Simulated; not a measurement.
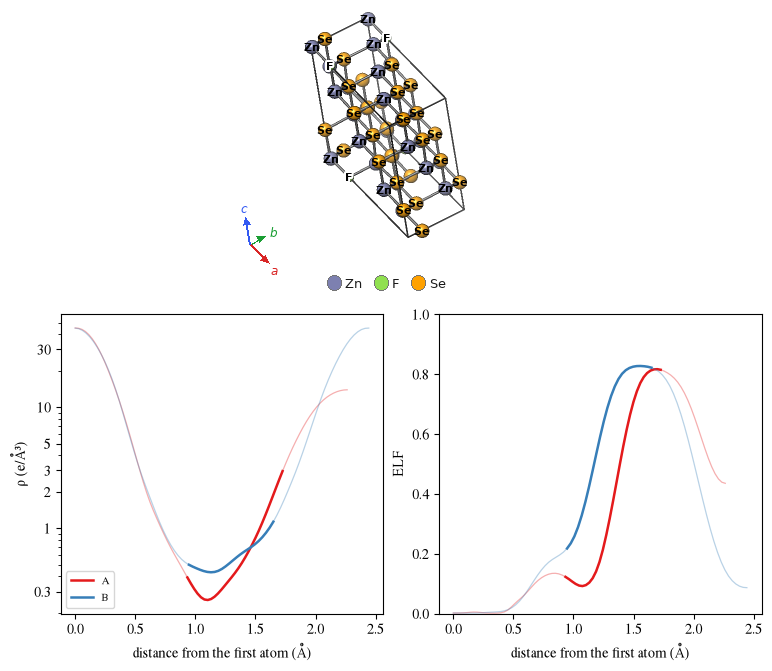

Zn$_{16}$Se$_{15}$F (cell with a defect). Valence charge density (pseudo) and electron localisation function along straight lines between neighbouring atoms. Thin, pale parts lie inside the atomic spheres. The structure is drawn too.

Spin-polarised.

These are results of an electronic-structure code, DFT PBEsol, scalar-relativistic, plane waves, PAW, not measurements.

Core electrons are frozen (PAW), and the valence fields are smoothed inside the atomic spheres.

> Which curve belongs to which contact (Zn–F and Zn–Se)? The first atom named is at distance zero.

Curve A: Zn–F (2.26 Å): the density is about 0.26 e/Å³ at the midpoint; the ELF is about 0.10 at the midpoint: no shared electron pair shows on this line. Curve B: Zn–Se (2.44 Å): ρ is about 0.46 e/Å³ halfway; the ELF is about 0.60 at the midpoint.

Cost: the PBEsol relaxation behind this (32 atoms in its input) took 1.9 min of wall time on 8 threads of Arm Neoverse V1, with a peak memory of 3.8 GiB. The host was shared, and the program was a development build.
